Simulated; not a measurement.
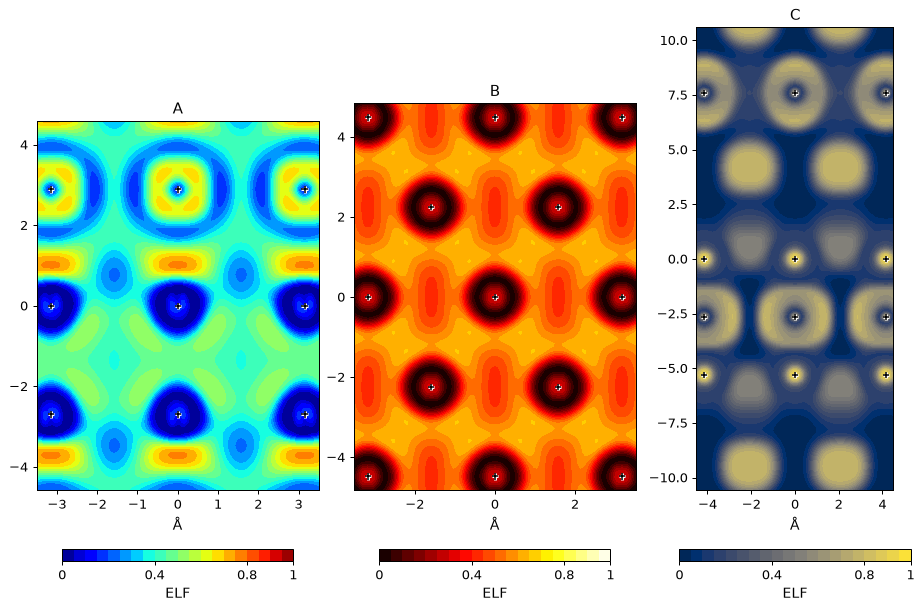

The ELF of 3 systems, each on a plane through atoms (crosses mark nuclei in the plane).

The calculation used an electronic-structure code, DFT PBE, scalar-relativistic, plane waves, PAW.

System 1: Al, the (011) plane of the conventional cell. Space group Im-3m; a structure from a database of computed crystals, not necessarily the ambient phase; changed on purpose from its base cell (volume × 0.94); computed pressure about 5 GPa in this cell; computed without spin polarisation.

```
Al
1.0
     3.16898    0.00000    0.00000
     0.00000    3.16898    0.00000
     0.00000    0.00000    3.16898
Al
2
Direct
  0.00000 0.00000 0.00000
  0.50000 0.50000 0.50000
```

System 2: CuI, the (100) plane of the conventional cell. Space group R-3m; not relaxed (largest force 1.0 eV/Å); computed pressure about 7 GPa in this cell; computed without spin polarisation.

System 3: Al2Ru, the (010) plane of the conventional cell. Space group I4/mmm; a cell that goes back to a database of computed crystals (as listed there, or changed since), not necessarily the ambient phase; computed without spin polarisation.

```
Al Ru
1.0
     3.14971    0.00000    0.00000
     0.00000    3.14971    0.00000
     0.00000    0.00000    8.47447
Al Ru
4 2
Cartesian
  0.0000 0.0000 5.5877
  1.5749 1.5749 1.3505
  0.0000 0.0000 2.8867
  1.5749 1.5749 7.1240
  0.0000 0.0000 0.0000
  1.5749 1.5749 4.2372
```

Question: Which map belongs to which system?

Answer: Panel A is system 3, Al2Ru: the plane holds Al and Ru. Al–Al (2.70 Å): the ELF is about 0.50 at the midpoint. Panel B is system 1, Al: the plane holds Al. Al–Al (2.74 Å): the ELF peaks at about 0.65 between the atoms. Panel C is system 2, CuI: the plane holds Cu and I. Cu–I (2.65 Å): the ELF is about 0.50 at the midpoint.

Run times: 3 timed runs behind this (PBE single point) took 1.9 to 73 s of wall time each, on one thread of Arm Neoverse V1 or Arm Neoverse V2. Launch command: `dft run input.yaml --threads 1 --pin off --max-ram 2560MiB --backend cpu --events-out ev --progress --plain --runs-dir out`. The hosts were shared, and the program was a development build.
